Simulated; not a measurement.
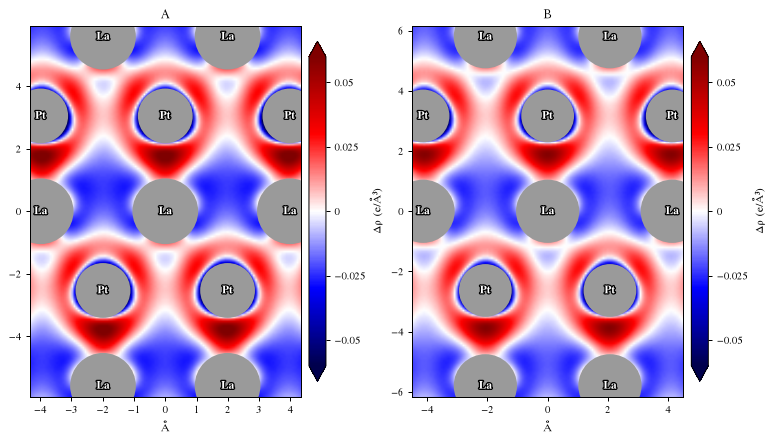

LaPt: deformation density on the (001) plane of the conventional cell at two volumes, with the same fractional coordinates and one colour scale. Grey discs cover the cores.

Space group Cmcm. The cell comes from a database of computed structures, not from a measurement.

Theory: DFT PBE, scalar-relativistic, plane waves, PAW.

**Which panel is the larger cell, by how much, and what changes?**

B is the larger cell: B has 112 % of the volume of A.
From A to B, La–Pt goes from 3.05 to 3.17 Å, and Δρ at its midpoint from +0.054 to +0.046 e/Å³.
The pressure is 1.0 GPa in A and −6.9 GPa in B.
The rearranged charge is 0.26 e an atom in A and 0.26 e in B.

Run times: 50 s (base cell) and 52 s (scaled cell), on 1 thread of Intel(R) Xeon(R) Platinum 8488C (Sapphire Rapids), with other jobs on the host.
